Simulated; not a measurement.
# FeO (P4_2/mmc): notebook

Aim: see how the results for FeO move with the level of theory and the settings. Levels: r2SCAN, PBEsol. Tasks: single point, phonons.

Program: an electronic-structure code. These are calculated values, not measurements. Logs are shortened: lines on timing, memory, paths and dates and some standing lists are left out, and cuts for length are marked.

### Step 1. Starting point

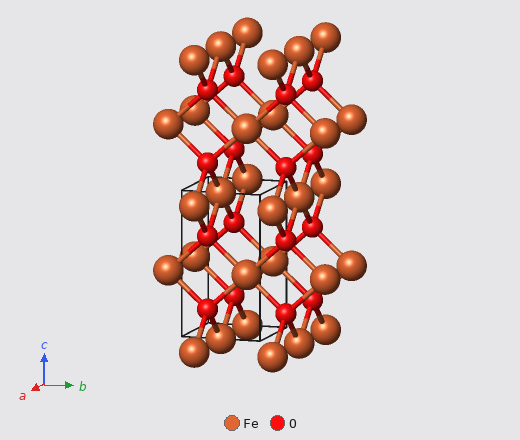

The structure, seen slightly off an axis (iron orange, oxygen red).

The cell comes from a database or a generator and needn't be the stable form of this composition.

### Step 2. Single point, r2SCAN, collinear spin, ferromagnetic start, 11.91 Å³/atom (volume scaled by 0.94)

Contents of input.yaml:

```yaml
crystal:
  lattice:
    - [2.983713494, 0.0, 0.0]
    - [0.0, 2.983713494, 0.0]
    - [0.0, 0.0, 5.3526656873]
  atoms:
    - { symbol: Fe, position: [0.5, 0.0, 0.5], spin: 3.0 }
    - { symbol: Fe, position: [0.0, 0.5, 0.0], spin: 3.0 }
    - { symbol: O, position: [0.5, 0.5, 0.25] }
    - { symbol: O, position: [0.5, 0.5, 0.75] }
hamiltonian:
  xc: r2scan
  pseudopotentials: { kind: paw }
magnetization:
  spin_polarized: true
kpoints:
  mp_grid: { grid: [9, 9, 5] }
scf:
  occupations: { method: fermi_dirac, width: 0.05 }
output:
  forces: true
  stress: true
  eigenvalues: true
```

Potentials or basis: built-in PAW.

Run with:

```sh
$ dft run input.yaml --threads 2 --pin off --max-ram 5632MiB --backend cpu --events-out ev --progress --plain --runs-dir out
```

The log of the run:

```text
Warning: RAYON_NUM_THREADS=2 ignored (pool sized by the plan → 2); use --threads N
Engine: dft, x86_64-unknown-linux-gnu
Pseudopotentials: kind: paw
Pseudopotential: Fe, paw, valence charge 16, recommended cutoff 500 eV (meta_gga), Fe.paw
Pseudopotential: O, paw, valence charge 6, recommended cutoff 500 eV (meta_gga), O.paw
Functional definition: r2SCAN
  parameter k0 = 0.174
  parameter k1 = 0.065
  parameter a1 = 4.9479
  exchange = r2scan_x(k0 = k0, k1 = k1, a1 = a1)
  correlation = r2scan_c
Crystal: 4 atoms, lattice volume = 47.652 Å³
Basis set: ecut = 500 eV, 1219 PW (Γ), exchange–correlation on 96×96×160 points (64 copies of the dense FFT grid, shifted against one another)
Bands: 30, of which v1, the nominal top of the filled ones, is band 22 counted from 1 (21 counted from 0)
Symmetry: 16 space group operations
Space group: P42/mmc (ITA 131), of the structure as read, at distance tolerance 3.6e-5 Å
Magnetic group: BNS 131.435 (UNI 1095), of the structure as read, at distance tolerance 3.6e-5 Å
k-points: 45 of 405
Non-local potential: Fe, projectors of the file, l = 0: 3, l = 1: 2, l = 2: 3, l = 3: 1
Non-local potential: O, projectors of the file, l = 0: 2, l = 1: 2, l = 2: 1
PAW form: soft (Blöchl's): semilocal exchange-correlation on the pseudo side does not see the compensation charge
PAW frozen core: Fe, regenerated for the run's functional (the file was generated under x = pbe(κ = 0.804, μ = 0.2195149727645171), c = pbe(β = 0.06672455060314922))
PAW frozen core: O, regenerated for the run's functional (the file was generated under x = pbe(κ = 0.804, μ = 0.2195149727645171), c = pbe(β = 0.06672455060314922))
PAW one-centre angular grid: Fe, 590 points (default); XC on 160 Gauss nodes
PAW one-centre angular grid: O, 302 points (default); XC on 160 Gauss nodes
Initial density: superposition of atomic densities (chi_scale 0.1, normalization cell, long waves kept (reshape's long-wave potential 0.00 eV rms))
Starting moments: Σ|m| = 6 μB on 2 of 4 sites
Initial wavefunctions: pseudopotential atomic-orbital guess
Functional: x = r2scan, c = r2scan; τ floored in thin density (d = 2e-4 eV/Å³)
SCF iter   1: F=—  HF=-10106.661703 eV  |F-HF|=—  |Δ(HF+E_count)|=         —  Δρ=1.05e-1 (↑1.05e-1 ↓4.39e-2)  dr2=6.01e0  dr2_τ=1.35e-2  dr2_m=1.11e0  M=6.485 μB ∫|m|=6.527 μB  β_m=1.00  ethr=3.10e-3  ⟨swp⟩=5.4  Hψ=9467  notcnv=0
Mixer restart at iter 1: flushing history
preconditioner: auto → Kerker (q_TF=auto, 2.692 Å⁻¹)  [metal: Δε(μ)=0.007 eV  Ē_g=10.281 eV  σ=0.050 eV  W_gap=0.04  n_scr=16 (ndim 8)  ℏωp=28.5 eV  f_vac=0.000  D(μ)=6.30/eV (n_scr^D=108)]
spin=Collinear: Kerker preconditioning applied to the charge; magnetization (m = ρ↑ − ρ↓) channel mixes plain (no charge-response kernel on spin).
SCF iter   2: F=—  HF=-10106.943107 eV  |F-HF|=—  |Δ(HF+E_count)|=   2.81e-1  Δρ=3.63e-2 (↑3.63e-2 ↓2.80e-2)  dr2=1.20e0  dr2_τ=3.13e-2  dr2_m=1.11e-1  M=6.874 μB ∫|m|=6.976 μB  β_m=1.00  ethr=3.10e-3  ⟨swp⟩=2.9  Hψ=5991  notcnv=0  defer=74  κ⁻¹=1.0e0(r=1)
SCF iter   3: F=—  HF=-10107.487990 eV  |F-HF|=—  |Δ(HF+E_count)|=   5.45e-1  Δρ=2.25e-2 (↑2.25e-2 ↓2.02e-2)  dr2=3.75e-1  dr2_τ=4.70e-3  dr2_m=6.73e-2  M=7.466 μB ∫|m|=7.592 μB  β_m=1.00  ethr=2.72e-3  ⟨swp⟩=2.2  Hψ=4204  notcnv=0  defer=74  κ⁻¹=3.6e-2(r=2)
SCF iter   4: F=—  HF=-10107.794259 eV  |F-HF|=—  |Δ(HF+E_count)|=   3.06e-1  Δρ=1.70e-2 (↑1.70e-2 ↓1.62e-2)  dr2=2.46e-1  dr2_τ=2.51e-3  dr2_m=3.05e-2  M=7.789 μB ∫|m|=7.918 μB  β_m=1.00  ethr=8.53e-4  ⟨swp⟩=2.3  Hψ=3746  notcnv=0  defer=74  κ⁻¹=5.5e-3(r=3)
SCF iter   5: F=—  HF=-10108.415296 eV  |F-HF|=—  |Δ(HF+E_count)|=         —  Δρ=1.45e-2 (↑1.45e-2 ↓1.17e-2)  dr2=2.90e-2  dr2_τ=3.22e-3  dr2_m=6.27e-2  M=8.000 μB ∫|m|=8.192 μB  β_m=1.00  ethr=5.59e-4  ⟨swp⟩=2.8  Hψ=5794  notcnv=0  defer=74
Mixer restart at iter 5: flushing history
SCF iter   6: F=—  HF=-10108.529291 eV  |F-HF|=—  |Δ(HF+E_count)|=   1.14e-1  Δρ=4.55e-3 (↑4.48e-3 ↓4.55e-3)  dr2=1.90e-2  dr2_τ=3.32e-4  dr2_m=8.86e-4  M=8.000 μB ∫|m|=8.207 μB  β_m=1.00  ethr=6.60e-5  ⟨swp⟩=2.0  Hψ=5945  notcnv=0  defer=73  κ⁻¹=1.0e0(r=1)
SCF iter   7: F=—  HF=-10108.540881 eV  |F-HF|=—  |Δ(HF+E_count)|=   1.16e-2  Δρ=3.61e-3 (↑3.30e-3 ↓3.61e-3)  dr2=1.22e-2  dr2_τ=1.80e-4  dr2_m=1.06e-4  M=8.000 μB ∫|m|=8.215 μB  β_m=1.00  ethr=4.31e-5  ⟨swp⟩=1.4  Hψ=2793  notcnv=0  defer=73  κ⁻¹=2.0e-2(r=2)
SCF iter   8: F=—  HF=-10108.556069 eV  |F-HF|=—  |Δ(HF+E_count)|=   1.52e-2  Δρ=1.38e-3 (↑1.18e-3 ↓1.38e-3)  dr2=1.41e-3  dr2_τ=3.65e-5  dr2_m=1.04e-4  M=8.000 μB ∫|m|=8.226 μB  β_m=1.00  ethr=2.76e-5  ⟨swp⟩=2.3  Hψ=5077  notcnv=0  defer=73  κ⁻¹=4.3e-3(r=3)
SCF iter   9: F=—  HF=-10108.557686 eV  |F-HF|=—  |Δ(HF+E_count)|=   1.62e-3  Δρ=7.07e-4 (↑5.61e-4 ↓7.07e-4)  dr2=4.04e-4  dr2_τ=6.61e-6  dr2_m=1.41e-5  M=8.000 μB ∫|m|=8.224 μB  β_m=1.00  ethr=3.21e-6  ⟨swp⟩=2.0  Hψ=4273  notcnv=0  defer=73  κ⁻¹=6.1e-4(r=4)
SCF iter  10: F=—  HF=-10108.558046 eV  |F-HF|=—  |Δ(HF+E_count)|=   3.60e-4  Δρ=4.55e-4 (↑3.98e-4 ↓4.55e-4)  dr2=2.31e-4  dr2_τ=2.09e-6  dr2_m=7.70e-7  M=8.000 μB ∫|m|=8.222 μB  β_m=1.00  ethr=9.18e-7  ⟨swp⟩=2.3  Hψ=3755  notcnv=0  defer=73  κ⁻¹=2.2e-4(r=5)
SCF iter  11: F=—  HF=-10108.558216 eV  |F-HF|=—  |Δ(HF+E_count)|=   1.70e-4  Δρ=1.88e-4 (↑1.46e-4 ↓1.88e-4)  dr2=3.57e-5  dr2_τ=4.79e-7  dr2_m=1.36e-6  M=8.000 μB ∫|m|=8.222 μB  β_m=1.00  ethr=5.25e-7  ⟨swp⟩=2.0  Hψ=4295  notcnv=0  defer=73  κ⁻¹=2.0e-5(r=6)
SCF iter  12: F=—  HF=-10108.558222 eV  |F-HF|=—  |Δ(HF+E_count)|=   5.45e-6  Δρ=1.13e-4 (↑1.13e-4 ↓9.90e-5)  dr2=1.02e-5  dr2_τ=2.15e-7  dr2_m=1.17e-7  M=8.000 μB ∫|m|=8.222 μB  β_m=1.00  ethr=8.11e-8  ⟨swp⟩=2.4  Hψ=4884  notcnv=0  defer=73  κ⁻¹=8.8e-6(r=7)
SCF iter  13: F=—  HF=-10108.558239 eV  |F-HF|=—  |Δ(HF+E_count)|=   1.74e-5  Δρ=8.55e-5 (↑5.06e-5 ↓8.55e-5)  dr2=3.87e-6  dr2_τ=7.51e-8  dr2_m=2.38e-7  M=8.000 μB ∫|m|=8.222 μB  β_m=1.00  ethr=2.33e-8  ⟨swp⟩=2.5  Hψ=4571  notcnv=0  defer=73  κ⁻¹=5.5e-6(r=8)
SCF iter  14: F=—  HF=-10108.558243 eV  |F-HF|=—  |Δ(HF+E_count)|=   4.43e-6  Δρ=6.79e-5 (↑3.14e-5 ↓6.79e-5)  dr2=2.31e-6  dr2_τ=3.64e-8  dr2_m=2.32e-7  M=8.000 μB ∫|m|=8.222 μB  β_m=1.00  ethr=8.79e-9  ⟨swp⟩=2.0  Hψ=3258  notcnv=0  defer=73  κ⁻¹=1.4e-5(r=8)
SCF iter  15: F=—  HF=-10108.558246 eV  |F-HF|=—  |Δ(HF+E_count)|=   2.34e-6  Δρ=1.89e-5 (↑1.85e-5 ↓1.89e-5)  dr2=2.40e-7  dr2_τ=4.12e-9  dr2_m=1.99e-8  M=8.000 μB ∫|m|=8.222 μB  β_m=1.00  ethr=5.24e-9  ⟨swp⟩=2.0  Hψ=4603  notcnv=0  defer=73  κ⁻¹=2.4e-6(r=8)
SCF iter  16: F=—  HF=-10108.558246 eV  |F-HF|=—  |Δ(HF+E_count)|=   2.21e-7  Δρ=1.40e-5 (↑1.20e-5 ↓1.40e-5)  dr2=1.29e-7  dr2_τ=2.33e-9  dr2_m=2.94e-9  M=8.000 μB ∫|m|=8.222 μB  β_m=1.00  ethr=5.45e-10  ⟨swp⟩=2.0  Hψ=4612  notcnv=0  defer=73  κ⁻¹=7.1e-6(r=8)
SCF iter  17: F=—  HF=-10108.558246 eV  |F-HF|=—  |Δ(HF+E_count)|=   1.92e-7  Δρ=7.38e-6 (↑6.48e-6 ↓7.38e-6)  dr2=3.34e-8  dr2_τ=7.85e-10  dr2_m=4.48e-10  M=8.000 μB ∫|m|=8.223 μB  β_m=1.00  ethr=2.93e-10  ⟨swp⟩=2.0  Hψ=4662  notcnv=0  defer=73  κ⁻¹=1.2e-5(r=8)
SCF iter  18: F=-10108.558246 eV  HF=-10108.558246 eV  |F-HF|=1.99e-8  |Δ(HF+E_count)|=   1.20e-7  Δρ=4.63e-6 (↑3.55e-6 ↓4.63e-6)  dr2=1.08e-8  dr2_τ=2.00e-10  dr2_m=3.89e-10  M=8.000 μB ∫|m|=8.223 μB  ethr=7.59e-11  ⟨swp⟩=4.6  Hψ=9465  notcnv=0
SCF 1 converged in 18 iterations: F = -10108.558246 eV  dr2 = 1.08e-8
WARN: an SCF from antiferromagnetic starting moments (-3.72, 3.72, 0.00, 0.00 Bohr magnetons, atom by atom) was not made, by what the run has read of turns of its moments that order reads lower: the deck asks for what bars it, or types moments that do (magnetization.spin_polarized, in the input reference, names some of the keys), or the run goes by scf.lower_state_search: light, the default, which as a rule tries one only behind a close that has lost an order of both signs, or on which an open d or half-filled 4f shell of a PAW file has lost a moment that was set nearer to Hund's than to what is left; or, under a Hubbard U, one that names an f shell that the input leaves bare beside given moments, or a larger moment for a shell of low spin that is given one. standard, with a start from the atoms, tries one behind each close (in a relaxation, ahead of its steps or at their end). To set out from that order, type those moments (crystal.atoms[].spin; where shells were raised to Hund's moment, beside crystal.symmetry.detect: false) under scf.lower_state_search: light. The bands of the close that named these starting moments, or of the one ahead of a search that led to it (under cold or Methfessel-Paxton smearing those of the Gaussian ahead of it) read a cost of -278.16 meV for the turn to them, carried on from a small turn (-278.16 by the pairs of d shells alone)
this state was not tested for a lower state beside it, because the mixer in use, unlike msr1, does not test its closes by its own steps (another_mixer; see scf.mixing.algorithm and scf.lower_state_search)
SCF converged after 18 iterations
Magnetization: 7.9999 μB (26.0000 up, 18.0000 down)
Absolute magnetization: 8.2228 μB (∫|ρ↑−ρ↓|, with the PAW one-centre terms)
Spin contamination: 0.0953 ħ² per cell (⟨S²⟩ above its minimum at these occupations)
Per-site moments (μB) at R_I (Å): [(3.465787559397032, 0.8266818967158632), (3.4657875593970333, 0.8266818967158632), (0.28156576044793874, 0.8266818967158632), (0.28156576044793885, 0.8266818967158632)]
Free energy (F): -10108.558246 eV
Harris-Foulkes:  -10108.558246 eV  (|F-HF|=1.99e-8)
Internal energy: -10108.544509 eV  (E = F + TS)
E sigma→0 (E₀):  -10108.551378 eV
Entropy (-TS):   -0.013738 eV (-3.434 meV/atom)
Fermi energy:    11.767411 eV
--- Per-component energies (eV) ---
  E_band       = -727.410166
  E_kinetic    = 1028.793421
  E_local      = -5961.784385  (includes V_loc(G=0)·N_el)
  E_nonlocal   = 559.352373
  E_hartree    = 2435.065076
  E_xc         = -365.938548
  E_vxc        = -535.718002  (∫ρ·V_xc dr)
  E_paw        = -3084.276229  (= ΣΔE_a)
  E_vpaw       = -724.734847  (= ΣTr[D̂ρ^β])
  E_aug_tail   = 0.002246  (compensation charges beyond the density's cutoff)
  E_vtau       = 36.542786  (kinetic-family band-sum trace: ∫τ·v_τ [+ j·A + Jᵃ·Aᵃ] dr)
  E_ewald      = -4719.115631
  E_core_change = -0.642832  (= ΣΔE_core)
  E_smearing   = -0.013738  (= −TS)
  E_closure    = -0.000000  (closes the sum)
  Σ components = -10108.558246   (vs F -10108.558246, Δ=0.00e0)
--- Forces (eV/Å), atoms counted from 1 ---
  atom   1  Fe     0.00000000     0.00000000     0.00000000
  atom   2  Fe     0.00000000     0.00000000     0.00000000
  atom   3  O      0.00000000     0.00000000     0.00000000
  atom   4  O      0.00000000     0.00000000     0.00000000
  max |Σ_I F_I| component: 7.65e-29 eV/Å
--- Stress (GPa, compression-positive) ---
       -1.025483       0.000000       0.000000
        0.000000      -1.025483       0.000000
        0.000000       0.000000      -2.698869
  P = ⅓ Tr σ = -1.5833 GPa (-15.833 kbar)
--- Band table (eV; the first three rows and the last of 90) ---
  k-point 0 ↑: bands = ["-82.8746", "-82.8733", "-47.7988", "-47.7988", "-47.6317", "-47.6136", "-47.2004", "-47.2004", "-10.0866", "-8.9838", "2.2876", "4.4078", "4.4078", "6.0948", "6.6479", "6.7576", "7.0009", "7.0496", "7.0496", "7.0913", "7.1332", "7.1332", "7.6920", "8.0294", "10.9945", "10.9945", "12.0720", "16.4122", "18.1072", "24.3860"]
  k-point 1 ↑: bands = ["-82.8745", "-82.8734", "-47.7988", "-47.7988", "-47.6300", "-47.6154", "-47.2004", "-47.2004", "-9.9948", "-9.1060", "2.6214", "4.4441", "4.4441", "5.8259", "6.4775", "6.4775", "6.5734", "6.6619", "7.0094", "7.0825", "7.6153", "7.8058", "7.8058", "7.9265", "10.8272", "10.8272", "12.5636", "15.6942", "19.1449", "24.4677"]
  k-point 2 ↑: bands = ["-82.8741", "-82.8738", "-47.7988", "-47.7988", "-47.6254", "-47.6199", "-47.2004", "-47.2004", "-9.7432", "-9.4057", "3.5270", "4.5118", "4.5118", "4.7517", "6.1050", "6.1050", "6.5986", "6.6676", "7.0320", "7.0599", "7.5856", "7.7131", "8.3933", "8.3933", "10.4964", "10.4964", "13.5741", "14.6458", "21.0369", "23.1875"]
  k-point 44 ↓: bands = ["-77.2236", "-77.2236", "-42.1454", "-42.1435", "-41.9381", "-41.9335", "-41.8914", "-41.8912", "-8.3690", "-8.2944", "5.3442", "5.4090", "5.7161", "5.9120", "6.1062", "6.3584", "11.0826", "11.3436", "12.0856", "12.1114", "12.4515", "12.4530", "12.8842", "12.9012", "14.0322", "14.4865", "14.9376", "15.9857", "22.9290", "23.0133"]
```

Wall time 31 s (2 threads of Intel Xeon at 2.50GHz (Skylake/Cascade Lake), shared host); peak memory 0.56 GiB.

Results:

```
Free energy            : -10108.5582 eV
Pressure               : -1.6 GPa
Band gap on the k mesh : none (metal or under the smearing width)
Net moment             : 8.00 μB per cell
Absolute moment        : 8.22 μB per cell
Site moments           : Fe +3.47; O +0.28 μB
```

Caveat: the magnetic or orbital state may not be the lowest; semilocal functionals often make such compounds metallic where correlation or magnetic order opens a gap, which also shifts bond lengths; only a ferromagnetic start was run, and an antiferromagnetic order may lie lower in energy.

### Step 3. Single point, r2SCAN, collinear spin, ferromagnetic start, 12.17 Å³/atom (volume scaled by 0.96)

Edit input.yaml of step 2 so:

```diff
@@ -2,5 +2,5 @@
   lattice:
-    - [2.983713494, 0.0, 0.0]
-    - [0.0, 2.983713494, 0.0]
-    - [0.0, 0.0, 5.3526656873]
+    - [3.0047262532, 0.0, 0.0]
+    - [0.0, 3.0047262532, 0.0]
+    - [0.0, 0.0, 5.3903617581]
   atoms:
```

Potentials or basis: built-in PAW.

Run with:

```sh
$ dft run input.yaml --threads 2 --pin off --max-ram 5632MiB --backend cpu --events-out ev --progress --plain --runs-dir out
```

Run time: 32 s. Hardware: 2 threads of Intel Xeon at 2.50GHz (Skylake/Cascade Lake), shared host; peak memory 0.56 GiB.

Results (log left out):

* Free energy: -10108.5384 eV
* Pressure: -4.6 GPa
* Band gap on the k mesh: none (metal or under the smearing width)
* Net moment: 8.00 μB per cell
* Absolute moment: 8.22 μB per cell
* Site moments: Fe +3.48; O +0.28 μB

Caveat: the magnetic or orbital state may not be the lowest; semilocal functionals often make such compounds metallic where correlation or magnetic order opens a gap, which also shifts bond lengths; only a ferromagnetic start was run, and an antiferromagnetic order may lie lower in energy.

### Step 4. Single point, r2SCAN, collinear spin, ferromagnetic start, 12.42 Å³/atom (volume scaled by 0.98)

Edit input.yaml of step 3 so:

```diff
@@ -2,5 +2,5 @@
   lattice:
-    - [3.0047262532, 0.0, 0.0]
-    - [0.0, 3.0047262532, 0.0]
-    - [0.0, 0.0, 5.3903617581]
+    - [3.025449158, 0.0, 0.0]
+    - [0.0, 3.025449158, 0.0]
+    - [0.0, 0.0, 5.4275378416]
   atoms:
```

Run with:

```sh
$ dft run input.yaml --threads 2 --pin off --max-ram 5632MiB --backend cpu --events-out ev --progress --plain --runs-dir out
```

Wall time 33 s (2 threads of Intel Xeon at 2.50GHz (Skylake/Cascade Lake), shared host); peak memory 0.56 GiB.

The run converged. Its results:

- Free energy: -10108.5003 eV
- Pressure: -7.3 GPa
- Band gap on the k mesh: none (metal or under the smearing width)
- Net moment: 8.00 μB per cell
- Absolute moment: 8.22 μB per cell
- Site moments: Fe +3.48; O +0.27 μB

Caveat: the magnetic or orbital state may not be the lowest; semilocal functionals often make such compounds metallic where correlation or magnetic order opens a gap, which also shifts bond lengths; only a ferromagnetic start was run, and an antiferromagnetic order may lie lower in energy.

### Step 5. Single point, r2SCAN, collinear spin, ferromagnetic start, 12.67 Å³/atom

Edit input.yaml of step 4 so:

```diff
@@ -2,5 +2,5 @@
   lattice:
-    - [3.025449158, 0.0, 0.0]
-    - [0.0, 3.025449158, 0.0]
-    - [0.0, 0.0, 5.4275378416]
+    - [3.0458920022, 0.0, 0.0]
+    - [0.0, 3.0458920022, 0.0]
+    - [0.0, 0.0, 5.464211507]
   atoms:
@@ -23 +23,5 @@
   eigenvalues: true
+  write_density: true
+  write_potential: true
+  elf: true
+  volumetric_format: npy
```

Run with:

```sh
$ dft run input.yaml --threads 2 --pin off --max-ram 5632MiB --backend cpu --events-out ev --progress --plain --runs-dir out
```

Run time: 37 s. Hardware: 2 threads of Intel Xeon at 2.50GHz (Skylake/Cascade Lake), shared host; peak memory 0.57 GiB.

It converged, with:

```yaml
Free_energy: -10108.4463 eV
Pressure: -9.7 GPa
Band_gap_on_the_k_mesh: none (metal or under the smearing width)
Net_moment: 8.00 μB per cell
Absolute_moment: 8.22 μB per cell
Site_moments: Fe +3.49; O +0.27 μB
```

Caveat: the magnetic or orbital state may not be the lowest; semilocal functionals often make such compounds metallic where correlation or magnetic order opens a gap, which also shifts bond lengths; only a ferromagnetic start was run, and an antiferromagnetic order may lie lower in energy.

### Step 6. Single point, r2SCAN, collinear spin, ferromagnetic start, 12.93 Å³/atom (volume scaled by 1.02)

Edit input.yaml of step 5 so:

```diff
@@ -2,5 +2,5 @@
   lattice:
-    - [3.0458920022, 0.0, 0.0]
-    - [0.0, 3.0458920022, 0.0]
-    - [0.0, 0.0, 5.464211507]
+    - [3.0660640603, 0.0, 0.0]
+    - [0.0, 3.0660640603, 0.0]
+    - [0.0, 0.0, 5.5003993928]
   atoms:
@@ -23,5 +23 @@
   eigenvalues: true
-  write_density: true
-  write_potential: true
-  elf: true
-  volumetric_format: npy
```

Potentials or basis: built-in PAW.

Run with:

```sh
$ dft run input.yaml --threads 2 --pin off --max-ram 5632MiB --backend cpu --events-out ev --progress --plain --runs-dir out
```

It took 36 s on 2 threads of Intel Xeon at 2.50GHz (Skylake/Cascade Lake), shared host; peak memory 0.58 GiB.

Results (log left out):

```yaml
Free_energy: -10108.3784 eV
Pressure: -11.7 GPa
Band_gap_on_the_k_mesh: none (metal or under the smearing width)
Net_moment: 8.00 μB per cell
Absolute_moment: 8.22 μB per cell
Site_moments: Fe +3.50; O +0.27 μB
```

Caveat: the magnetic or orbital state may not be the lowest; semilocal functionals often make such compounds metallic where correlation or magnetic order opens a gap, which also shifts bond lengths; only a ferromagnetic start was run, and an antiferromagnetic order may lie lower in energy.

(Part 1 of 2 ends here.)
